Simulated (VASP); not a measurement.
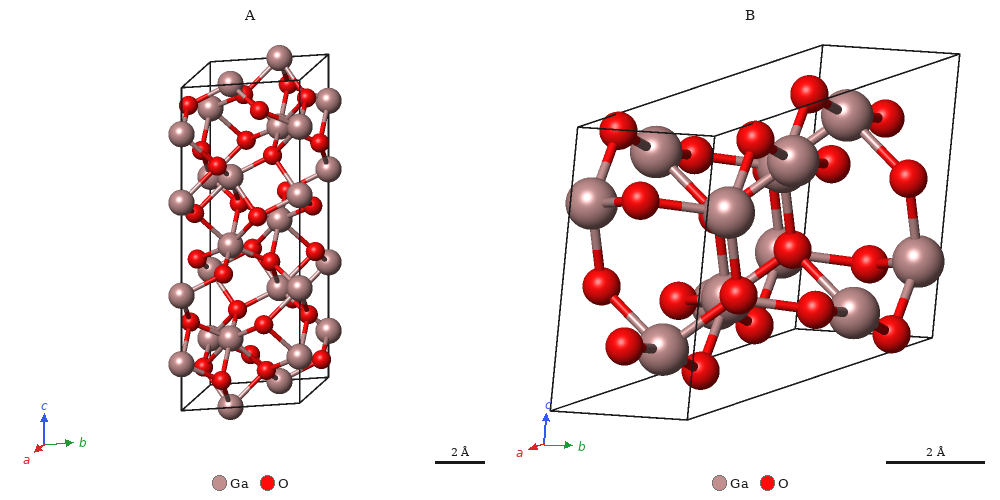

Two structures of Ga2O3, each relaxed (cell and atoms) at zero pressure; conventional cells in solid outline, small ones repeated, each panel with its own scale. Alike in all runs: VASP 6.6.1; functional PBE; dispersion D3(BJ); VASP's PAW PBE potentials, release 64 (Ga_d, O); cutoff 600 eV; occupations gaussian, width 0.03 eV; no spin polarisation; no spin-orbit coupling.

Give the type and space group of each panel.

A: corundum, R-3c; B: 20 atoms a cell on a base-centred monoclinic lattice, C2/m.

Which of these is lowest in energy, and how far above it do the others lie?

B, then A (+12 meV/atom), static energies at zero smearing.

Could pressure favour another of these structures?

A is denser (9.9 against 10.8 Å³/atom), so pressure favours it. Setting PΔV equal to ΔE at fixed volumes gives a first estimate of 2.2 GPa for the crossing; compression of both forms, other phases and heat would move it.

Collect the results in a table.

| panel | space group | E − E(lowest) (meV/atom) | volume (Å³/atom) | gap (eV) |
| --- | --- | --- | --- | --- |
| B | C2/m | 0 | 10.8 | 2.12 |
| A | R-3c | 12 | 9.9 | 2.53 |

The starts are database entries or structure types tried for this composition, and the most stable form need not be among them. Approximate functionals can misorder forms that lie within a few tens of meV/atom, as they do the rutile and anatase forms of TiO₂. Gaps are the least found among the computed k-points; where the band edges lie elsewhere, the true gap is smaller, at times by an eV.

Caveat: semilocal functionals give gaps below the measured ones.

Run times: of two timed runs behind this (PBE+D3(BJ) cell relaxation; inputs of 10 atoms), the shorter needed 6.3 min of wall time and the longer 30 min, on 2 to 4 MPI ranks of Intel Xeon 6975P-C (Granite Rapids). Launch command of the longer: `mpirun -np 4 vasp_std > vasp.out`. The hosts were shared, so the times are rough.
